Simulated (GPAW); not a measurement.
# TiRu (Pm-3m) in GPAW: convergence with density grid spacing (A)

Aim: find how far density grid spacing (A) must go before the results for TiRu settle, at PBE. This setting moves, with any that are tied to it; all else stays.

All numbers are computed with GPAW 26.7.0; they aren't measurements. Logs are shortened: lines on timing, memory, paths and dates and some standing lists are left out, and cuts for length are marked. The log counts tension as positive stress, the text compression.

### 1 The crystal as given

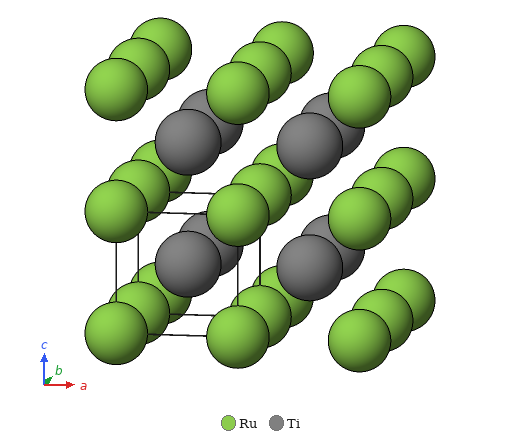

The structure, seen slightly off an axis (ruthenium green, titanium grey).

### 2 With density grid spacing (A) 0.24

Input file run.py:

```python
from ase.dft.bandgap import bandgap
from ase.io import read, write
from ase.units import GPa
from gpaw import GPAW, PW

atoms = read('TiRu.xyz')

calc = GPAW(mode=PW(600),
            h=0.24,
            xc='PBE',
            kpts={'size': (9, 9, 9), 'gamma': True},
            occupations={'name': 'fermi-dirac', 'width': 0.05},
            nbands=27,
            convergence={'density': 1e-05, 'energy': 1e-05},
            maxiter=100,
            txt='gpaw.txt')
atoms.calc = calc
energy = atoms.get_potential_energy()
forces = atoms.get_forces()
stress = atoms.get_stress()
calc.write('gs.gpw')
write('result.traj', atoms)
print(f'Energy: {energy:.6f} eV')
print('Forces (eV/A):')
print(forces.round(4))
print('Stress (GPa):', (stress / GPa).round(3))
print('Fermi level:', round(calc.get_fermi_level(), 4), 'eV')
print(f'Gap: {bandgap(calc)[0]:.4f} eV, direct: {bandgap(calc, direct=True)[0]:.4f} eV')
```

Input file TiRu.xyz:

```xyz
2
Lattice="3.0670000000 0.0000000000 0.0000000000 0.0000000000 3.0670000000 0.0000000000 0.0000000000 0.0000000000 3.0670000000" Properties=species:S:1:pos:R:3 pbc="T T T"
Ru     0.0000000000      0.0000000000      0.0000000000
Ti     1.5335000000      1.5335000000      1.5335000000
```

Potentials or basis: GPAW PAW data sets (gpaw-data 1.2.1), pw.

Launch:

```sh
> OMP_NUM_THREADS=1 python run.py
```

gpaw.txt:

```text
__  _  _
 | _ |_)|_||  |
 |__||  | ||/\| - 26.7.0

Input parameters:
  mode=PW(ecut=600.0),
  convergence={'density': 1e-05, 'energy': 1e-05},
  h=0.24,
  kpts=MonkhorstPack(size=(9, 9, 9), gamma=True),
  maxiter=100,
  nbands=27,
  occupations=Occupations(name='fermi-dirac', width=0.05),
  xc=XC(name='PBE')

Diagonalizing LCAO Hamiltonian
Converting LCAO to pw mode
   .-------.
  /|       |
 * |       |
 | |  Ti   |
 | .-------.
 |/       /
 Ru------*

Atoms  # Å, Bohr magnetons
|   | symbol |        x |        y |        z |    initial magnetic moments |
|---|--------|----------|----------|----------|-----------------------------|
| 0 |     Ru | 0.000000 | 0.000000 | 0.000000 | ( 0.0000,  0.0000,  0.0000) |
| 1 |     Ti | 1.533500 | 1.533500 | 1.533500 | ( 0.0000,  0.0000,  0.0000) |

Unit cell  # Å
| periodic |        x |        y |        z |  lengths |    angles |
|----------|----------|----------|----------|----------|-----------|
|      yes | 3.067000 | 0.000000 | 0.000000 | 3.067000 | 90.000000 |
|      yes | 0.000000 | 3.067000 | 0.000000 | 3.067000 | 90.000000 |
|      yes | 0.000000 | 0.000000 | 3.067000 | 3.067000 | 90.000000 |

Number of symmetries: 48
Symmetry operations  # r_c * U_cc + t_c -> r_c
|    | kind |            matrix            |
|----|------|------------------------------|
|  0 |  E   |  1, 0, 0,  0, 1, 0,  0, 0, 1 |
|  1 |  σ   |  1, 0, 0,  0, 1, 0,  0, 0,-1 |
|  2 |  σ   |  1, 0, 0,  0, 0, 1,  0, 1, 0 |
|  3 |  C4  |  1, 0, 0,  0, 0, 1,  0,-1, 0 |
|  4 |  C4  |  1, 0, 0,  0, 0,-1,  0, 1, 0 |
|  5 |  σ   |  1, 0, 0,  0, 0,-1,  0,-1, 0 |
|  6 |  σ   |  1, 0, 0,  0,-1, 0,  0, 0, 1 |
|  7 |  C2  |  1, 0, 0,  0,-1, 0,  0, 0,-1 |
|  8 |  σ   |  0, 1, 0,  1, 0, 0,  0, 0, 1 |
|  9 |  C2  |  0, 1, 0,  1, 0, 0,  0, 0,-1 |
| 10 |  C3  |  0, 1, 0,  0, 0, 1,  1, 0, 0 |
| 11 |  S6  |  0, 1, 0,  0, 0, 1, -1, 0, 0 |
| 12 |  S6  |  0, 1, 0,  0, 0,-1,  1, 0, 0 |
| 13 |  C3  |  0, 1, 0,  0, 0,-1, -1, 0, 0 |
| 14 |  C4  |  0, 1, 0, -1, 0, 0,  0, 0, 1 |
| 15 |  S4  |  0, 1, 0, -1, 0, 0,  0, 0,-1 |
| 16 |  C3  |  0, 0, 1,  1, 0, 0,  0, 1, 0 |
| 17 |  S6  |  0, 0, 1,  1, 0, 0,  0,-1, 0 |
| 18 |  σ   |  0, 0, 1,  0, 1, 0,  1, 0, 0 |
| 19 |  C4  |  0, 0, 1,  0, 1, 0, -1, 0, 0 |
| 20 |  C2  |  0, 0, 1,  0,-1, 0,  1, 0, 0 |
| 21 |  S4  |  0, 0, 1,  0,-1, 0, -1, 0, 0 |
| 22 |  S6  |  0, 0, 1, -1, 0, 0,  0, 1, 0 |
| 23 |  C3  |  0, 0, 1, -1, 0, 0,  0,-1, 0 |
| 24 |  S6  |  0, 0,-1,  1, 0, 0,  0, 1, 0 |
| 25 |  C3  |  0, 0,-1,  1, 0, 0,  0,-1, 0 |
| 26 |  C4  |  0, 0,-1,  0, 1, 0,  1, 0, 0 |
| 27 |  σ   |  0, 0,-1,  0, 1, 0, -1, 0, 0 |
| 28 |  S4  |  0, 0,-1,  0,-1, 0,  1, 0, 0 |
| 29 |  C2  |  0, 0,-1,  0,-1, 0, -1, 0, 0 |
| 30 |  C3  |  0, 0,-1, -1, 0, 0,  0, 1, 0 |
| 31 |  S6  |  0, 0,-1, -1, 0, 0,  0,-1, 0 |
| 32 |  C4  |  0,-1, 0,  1, 0, 0,  0, 0, 1 |
| 33 |  S4  |  0,-1, 0,  1, 0, 0,  0, 0,-1 |
| 34 |  S6  |  0,-1, 0,  0, 0, 1,  1, 0, 0 |
| 35 |  C3  |  0,-1, 0,  0, 0, 1, -1, 0, 0 |
| 36 |  C3  |  0,-1, 0,  0, 0,-1,  1, 0, 0 |
| 37 |  S6  |  0,-1, 0,  0, 0,-1, -1, 0, 0 |
| 38 |  σ   |  0,-1, 0, -1, 0, 0,  0, 0, 1 |
| 39 |  C2  |  0,-1, 0, -1, 0, 0,  0, 0,-1 |
| 40 |  σ   | -1, 0, 0,  0, 1, 0,  0, 0, 1 |
| 41 |  C2  | -1, 0, 0,  0, 1, 0,  0, 0,-1 |
| 42 |  C2  | -1, 0, 0,  0, 0, 1,  0, 1, 0 |
| 43 |  S4  | -1, 0, 0,  0, 0, 1,  0,-1, 0 |
| 44 |  S4  | -1, 0, 0,  0, 0,-1,  0, 1, 0 |
| 45 |  C2  | -1, 0, 0,  0, 0,-1,  0,-1, 0 |
| 46 |  C2  | -1, 0, 0,  0,-1, 0,  0, 0, 1 |
| 47 |  i   | -1, 0, 0,  0,-1, 0,  0, 0,-1 |

BZ-sampling:
  Number of BZ points: 729
  Number of IBZ points: 35

  Monkhorst-Pack size: [9, 9, 9]
  Monkhorst-Pack shift: [0, 0, 0]

K-points  # in reciprocal-cell coordinates
|     |                                coordinates |     weight |
|-----|--------------------------------------------|------------|
|   0 | (  0.00000000,   0.00000000,   0.00000000) | 0.00137174 |
|   1 | (  0.11111111,   0.00000000,   0.00000000) | 0.00823045 |
|   2 | (  0.11111111,   0.11111111,   0.00000000) | 0.01646091 |
|   3 | (  0.11111111,   0.11111111,   0.11111111) | 0.01097394 |
|   4 | (  0.22222222,   0.00000000,   0.00000000) | 0.00823045 |
|   5 | (  0.22222222,   0.11111111,   0.00000000) | 0.03292181 |
|   6 | (  0.22222222,   0.11111111,   0.11111111) | 0.03292181 |
|   7 | (  0.22222222,   0.22222222,   0.00000000) | 0.01646091 |
|   8 | (  0.22222222,   0.22222222,   0.11111111) | 0.03292181 |
|   9 | (  0.22222222,   0.22222222,   0.22222222) | 0.01097394 |
| ... |                                            |            |
|  34 | (  0.44444444,   0.44444444,   0.44444444) | 0.01097394 |

Plane wave coefficients: 977
Cutoff: 600.0 eV

Spin-components: 1 (collinear spins)
Bands:           27
Projectors:      12
Spin-degeneracy: 2
Datatype:        complex128

Parallelization:
  kpt:    1
  domain: 1
  band:   1

Density:
  Valence electrons: 28.0
  Components: 1
  Grid points: [14 14 14]
  Charge: 0.0  # |e|

Potential:
  Grid points: [14 14 14]

species:
  Ru:
    name:    Ruthenium
    Z:       44.0
    valence: 16
    core:    28
    charge:  0.0  # [|e|]
    compensation charges:
      type: gauss
      rc: 0.39  # [Å]
      lmax: 2
    cutoffs:
      filter: 2.16  # [Å]
      core: 1.30  # [Å]
    projectors
    | kind |    occ | energy [eV] | rcut [Å] |
    |------|--------|-------------|----------|
    |   4s |  2.000 |     -76.316 |    1.281 |
    |   5s |  1.000 |      -4.236 |    1.281 |
    |   4p |  6.000 |     -46.423 |    1.286 |
    |   5p |  0.000 |      -0.913 |    1.286 |
    |   4d |  7.000 |      -5.203 |    1.254 |
    |    d |        |      22.008 |    1.254 |

    Using partial waves for Ru as LCAO basis

  Ti:
    name:    Titanium
    Z:       22.0
    valence: 12
    core:    10
    charge:  0.0  # [|e|]
    compensation charges:
      type: gauss
      rc: 0.38  # [Å]
      lmax: 2
    cutoffs:
      filter: 2.23  # [Å]
      core: 1.02  # [Å]
    projectors
    | kind |    occ | energy [eV] | rcut [Å] |
    |------|--------|-------------|----------|
    |   3s |  2.000 |     -62.623 |    1.270 |
    |   4s |  2.000 |      -4.466 |    1.270 |
    |   3p |  6.000 |     -38.862 |    1.058 |
    |   4p |  0.000 |      -1.466 |    1.058 |
    |   3d |  2.000 |      -4.258 |    1.058 |
    |    d |        |      22.953 |    1.058 |

    Using partial waves for Ti as LCAO basis

Reference energy: -146469.139265  # eV

eigensolver:
  PPCG
  Converge bands: occupied
  niter=2

density mixing:
  MSR1-Mixer
  Pratt-step length: 0.05
  Maximum mixing coefficient: 0.75
  Old densities: 10
  SVD Regularization: 0.005
  Good broyden scale: 1.0
  Trust region scale: 1.0
  Backstep threshold: 4.0
  History deletion threshold: 6.0
  Fourier metric: weight=20.0, sigma=0.015

occupation numbers:
  Fermi-Dirac:
    width: 0.0500  # eV

poisson solver:
  ecut: 4800.0  # eV

xc functional:
  name: PBE with 2 nearest neighbor stencil

convergence criteria:
- Maximum integral of absolute [dens]ity change: 1e-05 electrons / valence electron
- Maximum [total energy] change in last 3 cyles: 1e-05 eV / valence electron
- Maximum integral of absolute [eigenst]ate change: 4e-08 eV^2 / valence electron
maximum number of iterations: 100

SCF iterations
|iter     | |      energy | eigst |  dens |
|---------|-|-------------|-------|-------|
|iter:   1| |  -19.157173 | +0.13 |       |
|iter:   2| |  -18.585264 | -2.42 | -1.04 |
|iter:   3| |  -17.785448 | -1.96 | -1.13 |
|iter:   4| |  -17.594712 | -2.17 | -1.44 |
|iter:   5| |  -17.595981 | -4.13 | -2.03 |
|iter:   6| |  -17.597268 | -3.68 | -2.23 |
|iter:   7| |  -17.597295 | -5.94 | -3.55 |
|iter:   8| |  -17.597295c| -6.83 | -3.77 |
|iter:   9| |  -17.597296c| -8.05c| -4.47 |
|iter:  10| |  -17.597296c| -8.97c| -5.36c|

Converged in 10 steps
Energy contributions relative to reference atoms: (reference = -146469.139265)

Energy contributions:
  Kinetic:           4.993293
  Coulomb:          -9.029241
  Zero:             -0.069796
  External:          0.000000
  Xc:              -13.490202
  Entropy:          -0.002702
  Spinorbit:         0.000000
  ----------------------------
  Free energy:     -17.598647
  Extrapolated:    -17.597296

dipole moment: (-10.700470, -10.700470, -10.700470)  # |e|*Ang

Fermi level: 11.589
Eigenvalues  # (at kpt = [0.000, 0.000, 0.000])
| band index |      eig [eV] | occ [0-2] |
|------------|---------------|-----------|
|          0 |       -61.022 |     2.000 |
|        ... |               |           |
|          6 |       -21.652 |     2.000 |
|          7 |       -21.652 |     2.000 |
|          8 |         4.455 |     2.000 |
|          9 |         6.718 |     2.000 |
|         10 |         6.718 |     2.000 |
|         11 |        10.153 |     2.000 |
[... 8 lines left out ...]
|         20 |        21.046 |     0.000 |
|         21 |        21.046 |     0.000 |
|        ... |               |           |
|         26 |        29.608 |     0.000 |

No gap
No difference between direct/indirect transitions

Forces  # eV/Ang
|        x |       y |       z |
|----------|---------|---------|
| -0.00000 | 0.00000 | 0.00000 |  # Ru   0
|  0.00000 | 0.00000 | 0.00000 |  # Ti   1

Stress tensor  # eV/Ang^3
|         x |         y |         z |
|-----------|-----------|-----------|
| -0.018894 |  0.000000 |  0.000000 |
|  0.000000 | -0.018894 |  0.000000 |
|  0.000000 |  0.000000 | -0.018894 |

# Writing to gs.gpw (mode='')
```

It took 11 s on 1 thread of Arm Neoverse V2, shared host; peak memory 0.15 GiB.

What came out:

```yaml
Free_energy: -17.5986 eV
Pressure: 3.0 GPa
Band_gap_on_the_k_mesh: none (metal or under the smearing width)
```

### 3 With density grid spacing (A) 0.2

Changes to run.py since step 2:

```diff
@@ -8,3 +8,3 @@
 calc = GPAW(mode=PW(600),
-            h=0.24,
+            h=0.2,
             xc='PBE',
```

TiRu.xyz is that of step 2.

Potentials or basis: GPAW PAW data sets (gpaw-data 1.2.1), pw.

Launch:

```sh
> OMP_NUM_THREADS=1 python run.py
```

It took 12 s on 1 thread of Arm Neoverse V2, shared host; peak memory 0.15 GiB.

What came out:

```
Free energy            : -17.5993 eV
Pressure               : 3.1 GPa
Band gap on the k mesh : none (metal or under the smearing width)
```

### 4 With density grid spacing (A) 0.17

Changes to run.py since step 3:

```diff
@@ -8,3 +8,3 @@
 calc = GPAW(mode=PW(600),
-            h=0.2,
+            h=0.17,
             xc='PBE',
```

TiRu.xyz is that of step 3.

Launch:

```sh
> OMP_NUM_THREADS=1 python run.py
```

It took 15 s on 1 thread of Arm Neoverse V2, shared host; peak memory 0.16 GiB.

Results:

```yaml
Free_energy: -17.5997 eV
Pressure: 3.1 GPa
Band_gap_on_the_k_mesh: none (metal or under the smearing width)
```

### 5 With density grid spacing (A) 0.15

Changes to run.py since step 4:

```diff
@@ -8,3 +8,3 @@
 calc = GPAW(mode=PW(600),
-            h=0.17,
+            h=0.15,
             xc='PBE',
```

TiRu.xyz is that of step 4.

Launch:

```sh
> OMP_NUM_THREADS=1 python run.py
```

It took 22 s on 1 thread of Arm Neoverse V2, shared host; peak memory 0.17 GiB.

It converged, with:

```
Free energy            : -17.5997 eV
Pressure               : 3.1 GPa
Band gap on the k mesh : none (metal or under the smearing width)
```

### 6 With density grid spacing (A) 0.13

Changes to run.py since step 5:

```diff
@@ -8,3 +8,3 @@
 calc = GPAW(mode=PW(600),
-            h=0.15,
+            h=0.13,
             xc='PBE',
```

TiRu.xyz is that of step 5.

Potentials or basis: GPAW PAW data sets (gpaw-data 1.2.1), pw.

Launch:

```sh
> OMP_NUM_THREADS=1 python run.py
```

Run time: 25 s. Hardware: 1 thread of Arm Neoverse V2, shared host; peak memory 0.18 GiB.

Results (log left out):

| Quantity | Value |
| --- | --- |
| Free energy | -17.5998 eV |
| Pressure | 3.1 GPa |
| Band gap on the k mesh | none (metal or under the smearing width) |

### 7 With density grid spacing (A) 0.11

Changes to run.py since step 6:

```diff
@@ -8,3 +8,3 @@
 calc = GPAW(mode=PW(600),
-            h=0.13,
+            h=0.11,
             xc='PBE',
```

TiRu.xyz is that of step 6.

Launch:

```sh
> OMP_NUM_THREADS=1 python run.py
```

Wall time 37 s (1 thread of Arm Neoverse V2, shared host); peak memory 0.21 GiB.

The run converged. Its results:

```yaml
Free_energy: -17.5999 eV
Pressure: 3.1 GPa
Band_gap_on_the_k_mesh: none (metal or under the smearing width)
```

### 8 With density grid spacing (A) 0.09

Changes to run.py since step 7:

```diff
@@ -8,3 +8,3 @@
 calc = GPAW(mode=PW(600),
-            h=0.11,
+            h=0.09,
             xc='PBE',
```

TiRu.xyz is that of step 7.

Launch:

```sh
> OMP_NUM_THREADS=1 python run.py
```

It took 74 s on 1 thread of Arm Neoverse V2, shared host; peak memory 0.29 GiB.

The run converged. Its results:

* Free energy: -17.5999 eV
* Pressure: 3.1 GPa
* Band gap on the k mesh: none (metal or under the smearing width)

### 9 Result

```
density grid spacing (A)  energy less the tightest run, at zero smearing (meV/atom)  pressure (GPa)  SCF cycles  CPU time (s)  peak memory (GiB)
                    0.24                                                       0.64            3.03          10            11               0.15
                     0.2                                                       0.29            3.10          10            12               0.15
                    0.17                                                       0.12            3.09          10            15               0.16
                    0.15                                                       0.10            3.09          10            22               0.17
                    0.13                                                       0.05            3.09          10            25               0.18
                    0.11                                                       0.02            3.09          10            37               0.21
                    0.09                                                       0.00            3.09          10            74               0.29
```

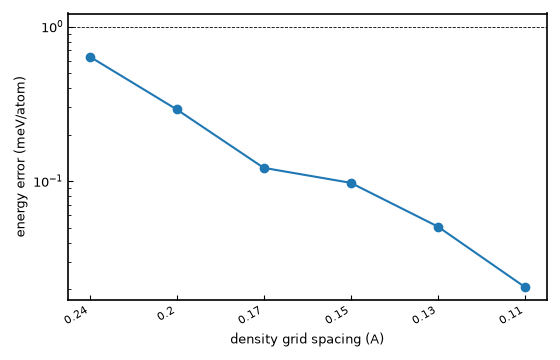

Size of the energy error against the tightest run, which is left out; errors under 0.01 meV/atom are drawn at 0.01, and the dashed line marks 1 meV/atom.

Against the tightest run, the energy stays within 1 meV/atom from 0.24 on; the pressure stays within 0.1 GPa from 0.24 on. The tightest run that finished is the yardstick and may itself not be fully converged.
